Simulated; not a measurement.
## What a change does: geometry relaxation on HfO2

System: HfO2 (6 atoms in the cell).
Method of the first run: DFT, PBE, plane waves, PAW, no spin polarisation.

The structure comes from a database or a generator, so it may or may not be a known phase. Text and figures count atoms from 1; the logs count them from 0 in places.

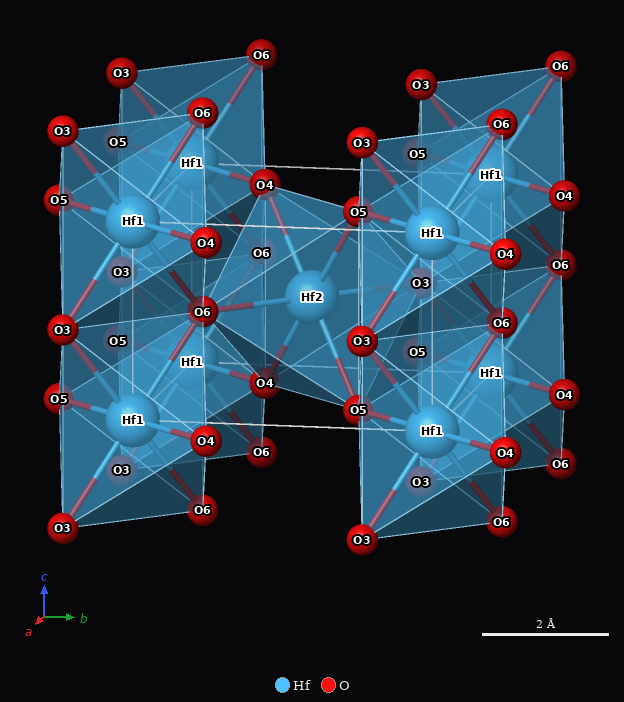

The starting structure (polyhedral view of the cell of the calculation, seen slightly off an axis; polyhedra are completed across the faces of the cell; atoms are numbered from 1 in the order of the input). An atom can appear more than once, as a periodic image.

**Input file, the first run**
```yaml
crystal:
  lattice:
    - [4.8803626997, 0.0, 0.0]
    - [0.0, 4.8803626997, 0.0]
    - [0.0, 0.0, 3.2376885664]
  atoms:
    - { symbol: Hf, position: [0.0, 0.0, 0.0] }
    - { symbol: Hf, position: [0.5, 0.5, 0.5] }
    - { symbol: O, position: [0.1948152178, 0.8051847822, 0.5] }
    - { symbol: O, position: [0.3051847822, 0.3051847822, 0.0] }
    - { symbol: O, position: [0.6948152178, 0.6948152178, 0.0] }
    - { symbol: O, position: [0.8051847822, 0.1948152178, 0.5] }
basis:
  ecutwfc: 420
kpoints:
  mp_grid: { grid: [6, 6, 8] }
hamiltonian:
  xc: pbe
scf:
  occupations: { method: fixed }
  convergence: { dr2_threshold: 1.0e-09 }
  mixing: { preconditioner: kerker }
output:
  forces: true
  eigenvalues: true
  stress: true
relax:
  adjacent_minimum: "off"
  f_tol: 0.001
  max_steps: 60
  cell: { stress_tol: 0.01 }
```

Command:
```bash
dft run input.yaml --threads 1 --pin off --max-ram 2560MiB --backend cpu --events-out ev --progress --plain --runs-dir out
```

Hardware: 1 thread of Intel Xeon @ 2.50GHz (Skylake/Cascade Lake), 189 GiB of memory available, shared host.

**Output, shortened to warnings, some set-up lines, iterations and results (the first run)**
```
Warning: relax.cell: scf.convergence.dr2_threshold = 1e-9 eV is looser than the 2.4e-11 eV advised for a relaxation that steers and ends on the stress (1e-10 eV for each atom of the cell: 6, times the square of relax.cell.stress_tol = 0.01 GPa over its default 0.05). What an SCF threshold leaves in a stress goes as its square root, and in the free energy as the threshold itself, and one threshold …
Basis set: ecut = 420 eV, 1503 PW (Γ), exchange–correlation on 72×72×48 points (8 copies of the dense FFT grid, shifted against one another)
Symmetry: 16 space group operations
k-points: 50 of 288
Initial density: superposition of atomic densities (neutral atoms: chi_scale 0, normalization atom), corrected by the library's trained network
[...]
SCF iter   1: F=—  HF=-33723.206001 eV  |F-HF|=—  |Δ(HF+E_count)|=         —  Δρ=2.96e-3  dr2=5.65e-3  ethr=1.77e-3  ⟨swp⟩=3.4  Hψ=6516  notcnv=0  defer=184
SCF iter   2: F=—  HF=-33723.206343 eV  |F-HF|=—  |Δ(HF+E_count)|=   3.43e-4  Δρ=1.53e-3  dr2=1.52e-3  ethr=7.43e-6  ⟨swp⟩=2.0  Hψ=4300  notcnv=0  defer=300
SCF iter   3: F=—  HF=-33723.206476 eV  |F-HF|=—  |Δ(HF+E_count)|=   1.33e-4  Δρ=6.52e-4  dr2=4.22e-4  ethr=2.00e-6  ⟨swp⟩=2.0  Hψ=2883  notcnv=0  defer=300
SCF iter   4: F=—  HF=-33723.206462 eV  |F-HF|=—  |Δ(HF+E_count)|=   1.35e-5  Δρ=1.97e-4  dr2=2.78e-5  ethr=5.55e-7  ⟨swp⟩=2.0  Hψ=3976  notcnv=0  defer=215
SCF iter   5: F=—  HF=-33723.206369 eV  |F-HF|=—  |Δ(HF+E_count)|=   9.27e-5  Δρ=1.03e-4  dr2=7.40e-6  ethr=3.66e-8  ⟨swp⟩=2.1  Hψ=3800  notcnv=0  defer=88
[... 14 lines ...]
SCF iter   1: F=—  HF=-33723.206484 eV  |F-HF|=—  |Δ(HF+E_count)|=         —  Δρ=1.88e-6  dr2=6.52e-10  ethr=1.61e-7  ⟨swp⟩=3.1  Hψ=12427  notcnv=0  defer=296
SCF iter   2: F=—  HF=-33723.206380 eV  |F-HF|=—  |Δ(HF+E_count)|=   1.04e-4  Δρ=8.52e-7  dr2=1.95e-10  ethr=1.00e-12  ⟨swp⟩=13.2  Hψ=14573  notcnv=0
SCF iter   3: F=-33723.206380 eV  HF=-33723.206380 eV  |F-HF|=1.24e-10  |Δ(HF+E_count)|=  1.67e-10  Δρ=5.13e-7  dr2=7.82e-11  ethr=1.00e-12  ⟨swp⟩=3.0  Hψ=7341  notcnv=0
SCF 3 converged in 3 iterations: F = -33723.206380 eV  dr2 = 7.82e-11
relax step   3: F+E_penalty+E_count = -33723.20637996 eV  Δ(F+E_penalty+E_count) = -4.008e-5 eV  max|allowed force component| = 8.946e-4 eV/Å  Δτ_max = 0.0000 Å  P = -0.002 …
basis re-selected at this cell: Δ(F+E_penalty+E_count) = -4.008e-5 eV, ΔP = +0.001 GPa vs the last step (what re-selecting the basis moved, of the pressure what is left beyond the Pulay correction that the steps carried, after the strain that the cell walked since its last selection, with what the …
SCF converged after 3 iterations
Free energy (F): -33723.206380 eV
Harris-Foulkes:  -33723.206380 eV  (|F-HF|=1.24e-10)
Internal energy: -33723.206380 eV  (E = F + TS)
E sigma→0 (E₀):  -33723.206380 eV
Fermi energy:    12.036050 eV
--- Per-component energies (eV) ---
  E_band       = -157.748307
  E_kinetic    = 1539.189353
  E_local      = -13152.967266  (includes V_loc(G=0)·N_el)
  E_nonlocal   = -2293.918337
  E_hartree    = 5975.115159
  E_xc         = -893.853999
  E_vxc        = -907.080033  (∫ρ·V_xc dr)
  E_paw        = -14486.844408  (= ΣΔE_a)
  E_vpaw       = 2706.787590  (= ΣTr[D̂ρ^β])
  E_aug_tail   = 0.009949  (compensation charges beyond the density's cutoff)
  E_ewald      = -10409.936831
  E_smearing   = -0.000000  (= −TS)
  E_closure    = -0.000000  (closes the sum)
  Σ components = -33723.206380   (vs F -33723.206380, Δ=0.00e0)
--- Forces (eV/Å), atoms counted from 1 ---
  atom   1  Hf     0.00000000    -0.00000000    -0.00000000
  atom   2  Hf     0.00000000     0.00000000    -0.00000000
  atom   3  O     -0.00089465     0.00089465     0.00000000
  atom   4  O      0.00089465     0.00089465    -0.00000000
  atom   5  O     -0.00089465    -0.00089465     0.00000000
  atom   6  O      0.00089465    -0.00089465    -0.00000000
  max |Σ_I F_I| component: 6.72e-18 eV/Å
--- Stress (GPa, compression-positive) ---
       -0.003009       0.000000       0.000000
        0.000000      -0.003009       0.000000
        0.000000       0.000000       0.000690
  P = ⅓ Tr σ = -0.0018 GPa (-0.018 kbar)
--- Relaxed structure (2 steps of the walk, 2 accepted, 1 SCFs on fresh bases) ---
  F+E_penalty+E_count = -33723.20637996 eV   max|allowed force component| = 8.946e-4 eV/Å   (the final SCF, on the basis selected at the relaxed cell)
  cell:  # Å, volume = 77.1214 Å³
    - [4.880699697685567, 3.450374118780792e-36, 0.0]
    - [3.450374118780792e-36, 4.880699697685567, 0.0]
    - [0.0, 0.0, 3.237505525073526]
  atoms:
    - { symbol: Hf, position: [-1.2332138913732938e-36, -1.1570628378451813e-22, 0.0] }
[...]
```

For the second run the input was changed thus:
```diff
-  convergence: { dr2_threshold: 1.0e-09 }
-  mixing: { preconditioner: kerker }
```

What does this change do to the results?

Both reach the same energy, so the change doesn't alter the result. The SCF takes 17 iterations over all geometry steps against 18.

**Output, shortened to warnings, some set-up lines, iterations and results (the second run)**
```
Basis set: ecut = 420 eV, 1503 PW (Γ), exchange–correlation on 72×72×48 points (8 copies of the dense FFT grid, shifted against one another)
Symmetry: 16 space group operations
k-points: 50 of 288
Initial density: superposition of atomic densities (neutral atoms: chi_scale 0, normalization atom), corrected by the library's trained network
[...]
SCF iter   1: F=—  HF=-33723.206001 eV  |F-HF|=—  |Δ(HF+E_count)|=         —  Δρ=2.96e-3  dr2=5.65e-3  ethr=1.77e-3  ⟨swp⟩=3.4  Hψ=6516  notcnv=0  defer=184
SCF iter   2: F=—  HF=-33723.206268 eV  |F-HF|=—  |Δ(HF+E_count)|=   2.67e-4  Δρ=1.50e-3  dr2=1.25e-3  ethr=7.43e-6  ⟨swp⟩=2.0  Hψ=4300  notcnv=0  defer=300
SCF iter   3: F=—  HF=-33723.206414 eV  |F-HF|=—  |Δ(HF+E_count)|=   1.46e-4  Δρ=6.54e-4  dr2=3.40e-4  ethr=1.65e-6  ⟨swp⟩=2.0  Hψ=2912  notcnv=0  defer=292
SCF iter   4: F=—  HF=-33723.206464 eV  |F-HF|=—  |Δ(HF+E_count)|=   5.01e-5  Δρ=1.45e-4  dr2=1.28e-5  ethr=4.47e-7  ⟨swp⟩=2.0  Hψ=3983  notcnv=0  defer=210
SCF iter   5: F=—  HF=-33723.206365 eV  |F-HF|=—  |Δ(HF+E_count)|=   9.87e-5  Δρ=7.79e-5  dr2=3.29e-6  ethr=1.69e-8  ⟨swp⟩=2.0  Hψ=3913  notcnv=0  defer=88
[... 13 lines ...]
SCF iter   4: F=—  HF=-33723.206380 eV  |F-HF|=—  |Δ(HF+E_count)|=  1.02e-10  Δρ=1.21e-7  dr2=9.91e-12  ethr=1.00e-12  ⟨swp⟩=1.0  Hψ=2213  notcnv=0  defer=167
SCF iter   5: F=—  HF=-33723.206380 eV  |F-HF|=—  |Δ(HF+E_count)|=  1.46e-11  Δρ=7.57e-8  dr2=2.12e-12  ethr=1.00e-12  ⟨swp⟩=12.1  Hψ=12576  notcnv=0
SCF iter   6: F=-33723.206380 eV  HF=-33723.206380 eV  |F-HF|=7.28e-12  |Δ(HF+E_count)|=  1.46e-11  Δρ=5.08e-8  dr2=1.32e-12  ethr=1.00e-12  ⟨swp⟩=5.0  Hψ=9633  notcnv=0
SCF 3 converged in 6 iterations: F = -33723.206380 eV  dr2 = 1.32e-12
relax step   3: F+E_penalty+E_count = -33723.20638017 eV  Δ(F+E_penalty+E_count) = -4.008e-5 eV  max|allowed force component| = 9.078e-4 eV/Å  Δτ_max = 0.0000 Å  P = -0.002 …
basis re-selected at this cell: Δ(F+E_penalty+E_count) = -4.008e-5 eV, ΔP = +0.001 GPa vs the last step (what re-selecting the basis moved, of the pressure what is left beyond the Pulay correction that the steps carried, after the strain that the cell walked since its last selection, with what the …
SCF converged after 6 iterations
Free energy (F): -33723.206380 eV
Harris-Foulkes:  -33723.206380 eV  (|F-HF|=7.28e-12)
Internal energy: -33723.206380 eV  (E = F + TS)
E sigma→0 (E₀):  -33723.206380 eV
Fermi energy:    12.036054 eV
--- Per-component energies (eV) ---
  E_band       = -157.747745
  E_kinetic    = 1539.189581
  E_local      = -13152.971350  (includes V_loc(G=0)·N_el)
  E_nonlocal   = -2293.918351
  E_hartree    = 5975.117549
  E_xc         = -893.854057
  E_vxc        = -907.080111  (∫ρ·V_xc dr)
  E_paw        = -14486.844409  (= ΣΔE_a)
  E_vpaw       = 2706.787433  (= ΣTr[D̂ρ^β])
  E_aug_tail   = 0.009949  (compensation charges beyond the density's cutoff)
  E_ewald      = -10409.935291
  E_smearing   = -0.000000  (= −TS)
  E_closure    = 0.000000  (closes the sum)
  Σ components = -33723.206380   (vs F -33723.206380, Δ=0.00e0)
--- Forces (eV/Å), atoms counted from 1 ---
  atom   1  Hf     0.00000000    -0.00000000     0.00000000
  atom   2  Hf     0.00000000     0.00000000     0.00000000
  atom   3  O     -0.00090782     0.00090782     0.00000000
  atom   4  O      0.00090782     0.00090782     0.00000000
  atom   5  O     -0.00090782    -0.00090782     0.00000000
  atom   6  O      0.00090782    -0.00090782     0.00000000
  max |Σ_I F_I| component: 2.17e-18 eV/Å
--- Stress (GPa, compression-positive) ---
       -0.003105       0.000000       0.000000
        0.000000      -0.003105       0.000000
        0.000000       0.000000       0.001617
  P = ⅓ Tr σ = -0.0015 GPa (-0.015 kbar)
--- Relaxed structure (2 steps of the walk, 2 accepted, 1 SCFs on fresh bases) ---
  F+E_penalty+E_count = -33723.20638017 eV   max|allowed force component| = 9.078e-4 eV/Å   (the final SCF, on the basis selected at the relaxed cell)
  cell:  # Å, volume = 77.1213 Å³
    - [4.880705186861528, 0.0, 0.0]
    - [0.0, 4.880705186861528, 0.0]
    - [0.0, 0.0, 3.2374960409219278]
  atoms:
    - { symbol: Hf, position: [1.1570628378451722e-22, 2.3141256756903707e-22, 0.0] }
[...]
```

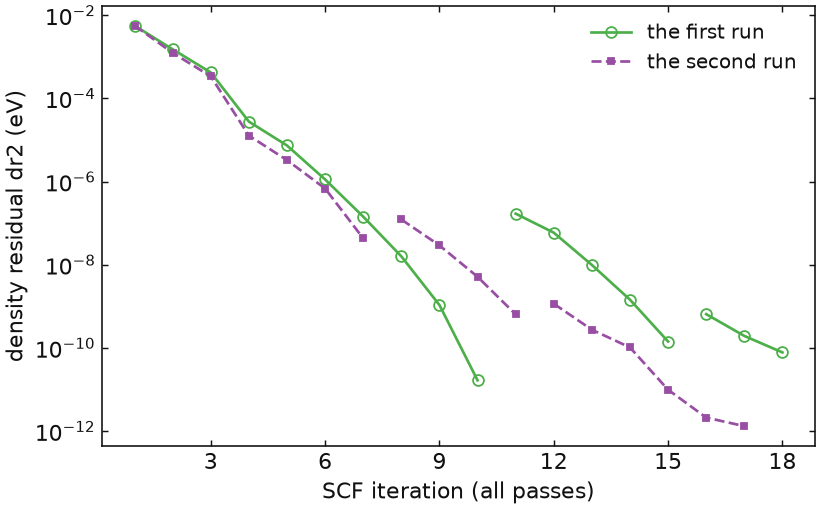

Convergence of the two runs: density residual dr2 against the SCF iteration. A break in a curve parts two SCF passes. The first run takes 18 iterations in all, and the second run takes 17.

**The two runs side by side**

| quantity | the first run | the second run |
| --- | --- | --- |
| outcome | converged | converged |
| free energy per atom (eV) | −5620.5344 | −5620.5344 |
| gap on the mesh (eV) | 3.90 | 3.90 |
| pressure (GPa) | 0.00 | 0.00 |
| largest force (eV/Å) | 0.001 | 0.001 |
| SCF iterations | 18 | 17 |
| irreducible k-points | 50 | 50 |
| wall time (shared host) | 65 s | 63 s |

For both runs: Spin–orbit coupling is left out, which matters for Hf. For the first run: Warnings: the SCF threshold is looser than advised for the printed stress.
